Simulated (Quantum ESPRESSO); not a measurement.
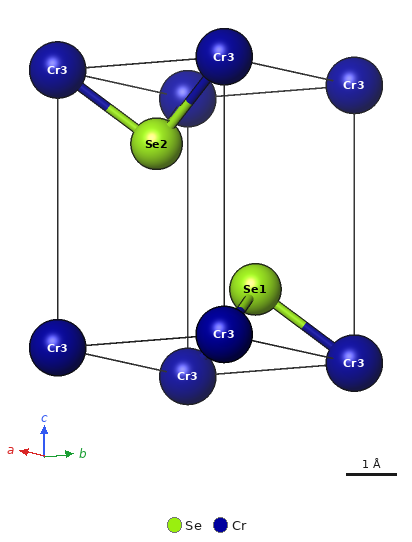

Fig. 1: The input geometry (ball-and-stick view of the cell of the calculation, seen at an oblique angle; atoms are numbered from 1 in the order of the input). An atom can appear more than once, as a periodic image. Near neighbours in the periodic cell (some may lie outside the picture): Se has 3 Cr at 2.49 Å; Cr has 6 Se at 2.49 Å.

**Relaxation of cell and atoms of CrSe₂ (part 1 of 2)**

The run: relaxation of cell and atoms of CrSe₂ (3 atoms in the cell). Method and program: Kohn-Sham DFT of a periodic cell, PBE with D3(BJ), PseudoDojo 0.4.1 SR PBE standard, spin-polarised (Quantum ESPRESSO 7.5).

The structure derives from a Materials Project entry.

### Log
```
This program is part of the open-source Quantum ESPRESSO suite
     for quantum simulation of materials; please cite
         "P. Giannozzi et al., J. Phys.:Condens. Matter 21 395502 (2009);
         "P. Giannozzi et al., J. Phys.:Condens. Matter 29 465901 (2017);
         "P. Giannozzi et al., J. Chem. Phys. 152 154105 (2020);
          URL
     in publications or presentations arising from this work. More details at

     Message from routine setup:
     using ibrav=0 with symmetry is DISCOURAGED, use correct ibrav instead

     G-vector sticks info
     --------------------
     sticks:   dense  smooth     PW     G-vecs:    dense   smooth      PW
     Sum        1159    1159    313                51745    51745    7667

     Using Slab Decomposition

     bravais-lattice index     =            0
     lattice parameter (alat)  =       6.6671  a.u.
     unit-cell volume          =     419.9564 (a.u.)^3
     number of atoms/cell      =            3
     number of atomic types    =            2
     number of electrons       =        46.00
     number of Kohn-Sham states=           35
     kinetic-energy cutoff     =      94.0000  Ry
     charge density cutoff     =     376.0000  Ry
     scf convergence threshold =      6.0E-10
     mixing beta               =       0.3000
     number of iterations used =            8  plain     mixing
     energy convergence thresh.=      1.0E-05
     force convergence thresh. =      4.0E-04
     press convergence thresh. =      3.0E-01
     Exchange-correlation= PBE
                           (   1   4   3   4   0   0   0)
     nstep                     =           40

     celldm(1)=   6.667078  celldm(2)=   0.000000  celldm(3)=   0.000000
     celldm(4)=   0.000000  celldm(5)=   0.000000  celldm(6)=   0.000000

     crystal axes: (cart. coord. in units of alat)
               a(1) = (   1.000000   0.000000   0.000000 )
               a(2) = (  -0.500000   0.866025   0.000000 )
               a(3) = (   0.000000   0.000000   1.636315 )

     reciprocal axes: (cart. coord. in units 2 pi/alat)
               b(1) = (  1.000000  0.577350 -0.000000 )
               b(2) = (  0.000000  1.154701  0.000000 )
               b(3) = (  0.000000 -0.000000  0.611129 )

     PseudoPot. # 1 for Se read from file:
     Se.upf
     Pseudo is Norm-conserving + core correction, Zval = 16.0
     Generated using ONCVPSP code by D. R. Hamann
     Using radial grid of 1214 points,  6 beta functions with:
                l(1) =   0
                l(2) =   0
                l(3) =   1
                l(4) =   1
                l(5) =   2
                l(6) =   2

     PseudoPot. # 2 for Cr read from file:
     Cr.upf
     Pseudo is Norm-conserving + core correction, Zval = 14.0
     Generated using ONCVPSP code by D. R. Hamann
     Using radial grid of 1638 points,  6 beta functions with:
                l(1) =   0
                l(2) =   0
                l(3) =   1
                l(4) =   1
                l(5) =   2
                l(6) =   2

     atomic species   valence    mass     pseudopotential
     Se               16.00    78.97100     Se( 1.00)
     Cr               14.00    51.99610     Cr( 1.00)

     Starting magnetic structure
     atomic species   magnetization
     Se              0.000
     Cr              0.214

     12 Sym. Ops., with inversion, found

   Cartesian axes

     site n.     atom                  positions (alat units)
         1        Se     tau(   1) = (  -0.0000000   0.5773503   0.4044136  )
         2        Se     tau(   2) = (   0.5000000   0.2886751   1.2319014  )
         3        Cr     tau(   3) = (   0.0000000   0.0000000   0.0000000  )

     --------------------------------------------
     DFT-D3 Dispersion Correction (3-body terms):
     --------------------------------------------
       Reference C6 values for interpolation:

         atom   Coordination number   C6
         Cr         0.000          1381.48
         Cr         1.827           571.38
         Cr        10.619           306.69
         Se         0.000           427.35
         Se         0.990           427.57
         Se         1.981           421.05

       Values used:

         atom   Coordination number  R0_AB[au]  C6      C8
         Se         3.643            3.332    421.05  29958.36
         Se         3.643            3.332    421.05  29958.36
         Cr         6.126            3.252    571.04  52700.97

         Molecular C6 ( Ry / a.u.^6 ) =      4171.80

     number of k points=    12  Fermi-Dirac smearing, width (Ry)=  0.0037
                       cart. coord. in units 2pi/alat
        k(    1) = (   0.0000000   0.0000000   0.0000000), wk =   0.0133333
        k(    2) = (   0.0000000   0.0000000   0.2037098), wk =   0.0266667
        k(    3) = (   0.0000000   0.2309401   0.0000000), wk =   0.0800000
        k(    4) = (   0.0000000   0.2309401   0.2037098), wk =   0.0800000
        k(    5) = (   0.0000000   0.4618802   0.0000000), wk =   0.0800000
        k(    6) = (   0.0000000   0.4618802   0.2037098), wk =   0.0800000
        k(    7) = (   0.2000000   0.3464102   0.0000000), wk =   0.0800000
        k(    8) = (   0.2000000   0.3464102   0.2037098), wk =   0.1600000
        k(    9) = (   0.2000000   0.5773503   0.0000000), wk =   0.0800000
        k(   10) = (   0.2000000   0.5773503   0.2037098), wk =   0.1600000
        k(   11) = (   0.0000000   0.2309401  -0.2037098), wk =   0.0800000
        k(   12) = (   0.0000000   0.4618802  -0.2037098), wk =   0.0800000

     Dense  grid:    51745 G-vectors     FFT dimensions: (  45,  45,  72)

     Generating pointlists ...
     new r_m :   0.2908 (alat units)  1.9386 (a.u.) for type    1
     new r_m :   0.2908 (alat units)  1.9386 (a.u.) for type    2

     Initial potential from superposition of free atoms

     starting charge      45.9984, renormalised to      46.0000
     Starting wfcs are   28 randomized atomic wfcs +    7 random wfcs

     Self-consistent Calculation

     iteration #  1     ecut=    94.00 Ry     beta= 0.30
     Davidson diagonalization with overlap
     ethr =  1.00E-02,  avg # of iterations =  6.0

     total energy              =    -662.69283474 Ry
     estimated scf accuracy    <       1.35242680 Ry

     total magnetization       =     2.00 Bohr mag/cell
     absolute magnetization    =     2.28 Bohr mag/cell

     iteration #  2     ecut=    94.00 Ry     beta= 0.30
     Davidson diagonalization with overlap
     ethr =  2.94E-03,  avg # of iterations =  2.0

     total energy              =    -662.52953416 Ry
     estimated scf accuracy    <       6.12888290 Ry

     total magnetization       =     1.72 Bohr mag/cell
     absolute magnetization    =     1.89 Bohr mag/cell

     iteration #  3     ecut=    94.00 Ry     beta= 0.30
     Davidson diagonalization with overlap
     ethr =  2.94E-03,  avg # of iterations =  1.2

     total energy              =    -663.12596873 Ry
     estimated scf accuracy    <       0.12374449 Ry

     total magnetization       =     2.16 Bohr mag/cell
     absolute magnetization    =     2.80 Bohr mag/cell

     iteration #  4     ecut=    94.00 Ry     beta= 0.30
     Davidson diagonalization with overlap
     ethr =  2.69E-04,  avg # of iterations =  2.1

     total energy              =    -663.14437620 Ry
     estimated scf accuracy    <       0.01454493 Ry

     total magnetization       =     2.33 Bohr mag/cell
     absolute magnetization    =     3.08 Bohr mag/cell

     iteration #  5     ecut=    94.00 Ry     beta= 0.30
     Davidson diagonalization with overlap
     ethr =  3.16E-05,  avg # of iterations =  5.2

     total energy              =    -663.14804282 Ry
     estimated scf accuracy    <       0.01282501 Ry

     total magnetization       =     2.25 Bohr mag/cell
     absolute magnetization    =     3.11 Bohr mag/cell

     iteration #  6     ecut=    94.00 Ry     beta= 0.30
     Davidson diagonalization with overlap
     ethr =  2.79E-05,  avg # of iterations =  1.0

     total energy              =    -663.14930136 Ry
     estimated scf accuracy    <       0.00034922 Ry

     total magnetization       =     2.31 Bohr mag/cell
     absolute magnetization    =     3.19 Bohr mag/cell

     iteration #  7     ecut=    94.00 Ry     beta= 0.30
     Davidson diagonalization with overlap
     ethr =  7.59E-07,  avg # of iterations =  5.6

     total energy              =    -663.14944017 Ry
     estimated scf accuracy    <       0.00065075 Ry

     total magnetization       =     2.32 Bohr mag/cell
     absolute magnetization    =     3.23 Bohr mag/cell

     iteration #  8     ecut=    94.00 Ry     beta= 0.30
     Davidson diagonalization with overlap
     ethr =  7.59E-07,  avg # of iterations =  1.0

     total energy              =    -663.14949090 Ry
     estimated scf accuracy    <       0.00003255 Ry

     total magnetization       =     2.32 Bohr mag/cell
     absolute magnetization    =     3.24 Bohr mag/cell

     iteration #  9     ecut=    94.00 Ry     beta= 0.30
     Davidson diagonalization with overlap
     ethr =  7.08E-08,  avg # of iterations =  1.5

     total energy              =    -663.14949888 Ry
     estimated scf accuracy    <       0.00000386 Ry

     total magnetization       =     2.32 Bohr mag/cell
     absolute magnetization    =     3.25 Bohr mag/cell

     iteration # 10     ecut=    94.00 Ry     beta= 0.30
     Davidson diagonalization with overlap
     ethr =  8.40E-09,  avg # of iterations =  2.0

     total energy              =    -663.14950096 Ry
     estimated scf accuracy    <       0.00000055 Ry

     total magnetization       =     2.32 Bohr mag/cell
     absolute magnetization    =     3.25 Bohr mag/cell

[... 104 further cycles ...]
     iteration #  8     ecut=    94.00 Ry     beta= 0.30
     Davidson diagonalization with overlap
     ethr =  1.21E-06,  avg # of iterations =  1.0

     total energy              =    -663.15109434 Ry
     estimated scf accuracy    <       0.00002999 Ry

     total magnetization       =     2.30 Bohr mag/cell
     absolute magnetization    =     3.23 Bohr mag/cell

     iteration #  9     ecut=    94.00 Ry     beta= 0.30
     Davidson diagonalization with overlap
     ethr =  6.52E-08,  avg # of iterations =  1.6

     total energy              =    -663.15110193 Ry
     estimated scf accuracy    <       0.00000452 Ry

     total magnetization       =     2.30 Bohr mag/cell
     absolute magnetization    =     3.23 Bohr mag/cell

     iteration # 10     ecut=    94.00 Ry     beta= 0.30
     Davidson diagonalization with overlap
     ethr =  9.83E-09,  avg # of iterations =  2.0

     total energy              =    -663.15110425 Ry
     estimated scf accuracy    <       0.00000042 Ry

     total magnetization       =     2.30 Bohr mag/cell
     absolute magnetization    =     3.24 Bohr mag/cell

     iteration # 11     ecut=    94.00 Ry     beta= 0.30
     Davidson diagonalization with overlap
     ethr =  9.08E-10,  avg # of iterations =  2.2

     total energy              =    -663.15110457 Ry
     estimated scf accuracy    <       0.00000028 Ry

     total magnetization       =     2.30 Bohr mag/cell
     absolute magnetization    =     3.24 Bohr mag/cell

     iteration # 12     ecut=    94.00 Ry     beta= 0.30
     Davidson diagonalization with overlap
     ethr =  6.05E-10,  avg # of iterations =  2.0

     total energy              =    -663.15110480 Ry
     estimated scf accuracy    <       0.00000002 Ry

     total magnetization       =     2.30 Bohr mag/cell
     absolute magnetization    =     3.25 Bohr mag/cell

     iteration # 13     ecut=    94.00 Ry     beta= 0.30
     Davidson diagonalization with overlap
     ethr =  4.70E-11,  avg # of iterations =  2.0

     total energy              =    -663.15110481 Ry
     estimated scf accuracy    <          7.9E-09 Ry

     total magnetization       =     2.30 Bohr mag/cell
     absolute magnetization    =     3.25 Bohr mag/cell

     iteration # 14     ecut=    94.00 Ry     beta= 0.30
     Davidson diagonalization with overlap
     ethr =  1.71E-11,  avg # of iterations =  1.9

     total energy              =    -663.15110481 Ry
     estimated scf accuracy    <          7.4E-10 Ry

     total magnetization       =     2.30 Bohr mag/cell
     absolute magnetization    =     3.25 Bohr mag/cell

     iteration # 15     ecut=    94.00 Ry     beta= 0.30
     Davidson diagonalization with overlap
     ethr =  1.60E-12,  avg # of iterations =  2.0

     total energy              =    -663.15110481 Ry
     estimated scf accuracy    <          8.1E-11 Ry

     total magnetization       =     2.30 Bohr mag/cell
     absolute magnetization    =     3.25 Bohr mag/cell

     iteration # 16     ecut=    94.00 Ry     beta= 0.30
     Davidson diagonalization with overlap
     ethr =  1.77E-13,  avg # of iterations =  2.3

     total energy              =    -663.15110481 Ry
     estimated scf accuracy    <          1.2E-11 Ry

     total magnetization       =     2.30 Bohr mag/cell
     absolute magnetization    =     3.25 Bohr mag/cell

     iteration # 17     ecut=    94.00 Ry     beta= 0.30
     Davidson diagonalization with overlap
     ethr =  1.00E-13,  avg # of iterations =  1.2

     Magnetic moment per site  (integrated on atomic sphere of radius R)
     atom   1 (R=0.291)  charge= 13.6647  magn= -0.1717
     atom   2 (R=0.291)  charge= 13.6647  magn= -0.1717
     atom   3 (R=0.291)  charge= 12.0910  magn=  2.5053

     End of self-consistent calculation

 ------ SPIN UP ------------

          k = 0.0000 0.0000 0.0000 (  6159 PWs)   bands (ev):

   -61.6751 -36.5497 -36.5497 -36.5482 -36.5482 -36.5339 -36.5339 -36.5330
   -36.5330 -36.5252 -36.5248 -33.0804 -33.0625 -33.0625  -3.3172  -1.3747
     5.2142   7.9848   7.9848   9.6623   9.6623   9.9958  11.6296  11.6296
    12.0047  13.4951  13.4951  16.4715  17.2288  20.0313  20.0313  22.1977
    23.2007  23.2007  24.1733

          k = 0.0000 0.0000 0.2107 (  6182 PWs)   bands (ev):

   -61.6751 -36.5501 -36.5501 -36.5479 -36.5479 -36.5337 -36.5337 -36.5331
   -36.5331 -36.5251 -36.5249 -33.0804 -33.0625 -33.0625  -2.9805  -1.9641
     6.4134   8.0289   8.0289   9.2590   9.6509   9.6509  10.9197  11.3659
    11.3659  13.8548  13.8548  16.9073  18.5030  19.8051  19.8051  21.3553
    21.9199  21.9199  22.7034

          k =-0.0000 0.2319-0.0000 (  6188 PWs)   bands (ev):

   -61.6745 -36.5492 -36.5491 -36.5485 -36.5475 -36.5346 -36.5345 -36.5327
   -36.5325 -36.5248 -36.5245 -33.0780 -33.0724 -33.0647  -2.8798  -1.2460
     5.7776   7.4371   8.1488   8.5305   9.3068   9.7438  10.5822  11.0938
    11.2132  13.2985  13.5791  17.7593  18.8714  19.6782  20.5321  20.9721
    21.1353  22.5313  23.3560

          k =-0.0000 0.2319 0.2107 (  6195 PWs)   bands (ev):

   -61.6745 -36.5494 -36.5491 -36.5483 -36.5475 -36.5341 -36.5340 -36.5332
   -36.5331 -36.5247 -36.5245 -33.0780 -33.0724 -33.0647  -2.5810  -1.7141
     6.4527   7.5112   8.1159   8.2479   9.3156   9.6618  10.3325  11.5046
    11.6900  12.4473  13.1257  17.4545  18.7300  19.6348  21.0619  21.3293
    21.6433  22.3178  23.3498
```

Time and hardware: the PBE+D3(BJ) cell relaxation behind this (3 atoms in its input) took 10 min of wall time on one thread of Intel Xeon Platinum 8581C (Emerald Rapids). Launch command: `OMP_NUM_THREADS=1 pw.x -in pw.in > pw.out`. The host was shared with other jobs.
